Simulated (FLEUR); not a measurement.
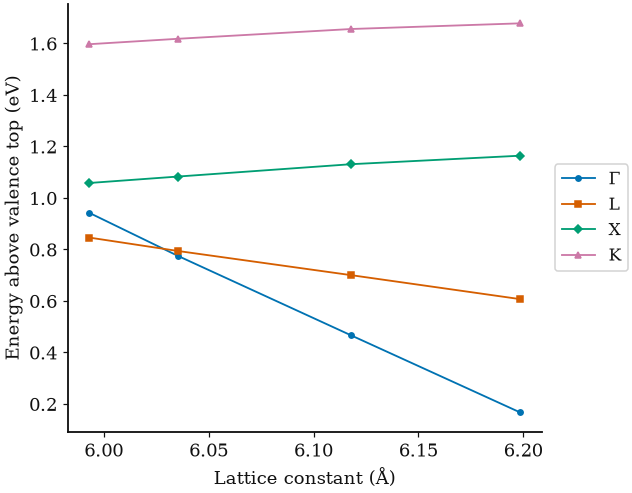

Lowest conduction level at each named k point, counted from the valence-band top at Γ.

System: zincblende GaSb, space group F-43m (No. 216), 2 atoms in the primitive cell. The cell is scaled uniformly. Computed with FLEUR: r2SCAN, all-electron, no spin polarisation, no spin-orbit coupling, 8×8×8 k mesh, Fermi-Dirac smearing of 0.05 eV.

### How does each level move from a = 5.993 Å to a = 6.199 Å?

Γ falls by 0.77 eV, L falls by 0.24 eV, X rises by 0.10 eV and K rises by 0.08 eV.

### What are the deformation potentials dE/d ln V?

Straight lines against ln V have slopes of −7.6 eV at Γ, −2.4 eV at L, +1.1 eV at X and +0.8 eV at K.

### Does the lowest of these conduction levels change place?

Going by straight lines between the points, the lowest is the one at L up to about a = 6.028 Å and the one at Γ beyond. With the valence top at Γ, the lowest of these transitions turns from indirect to direct near a = 6.028 Å.

The values:
| cell | Γ (eV) | L (eV) | X (eV) | K (eV) |
| --- | --- | --- | --- | --- |
| a = 5.993 Å | 0.94 | 0.85 | 1.06 | 1.60 |
| a = 6.035 Å | 0.77 | 0.79 | 1.08 | 1.62 |
| a = 6.118 Å | 0.47 | 0.70 | 1.13 | 1.66 |
| a = 6.199 Å | 0.17 | 0.61 | 1.16 | 1.68 |

The meta-GGA is that of a development version, with a GGA for the radial functions and cores and without core tails. LDA, GGA and most meta-GGA functionals understate gaps. Spin-orbit coupling is left out, which matters for Sb.

Timing: 4 timed runs behind this (r2SCAN equation of state; inputs of 2 atoms) took 4.3 to 4.9 min of wall time each, on one thread of Intel Xeon at 2.5 GHz (Skylake/Cascade Lake). Launch command: `inpgen -f crystal.txt -profile fastHighL; fleur_MPI`. The hosts were shared, so the times are rough.
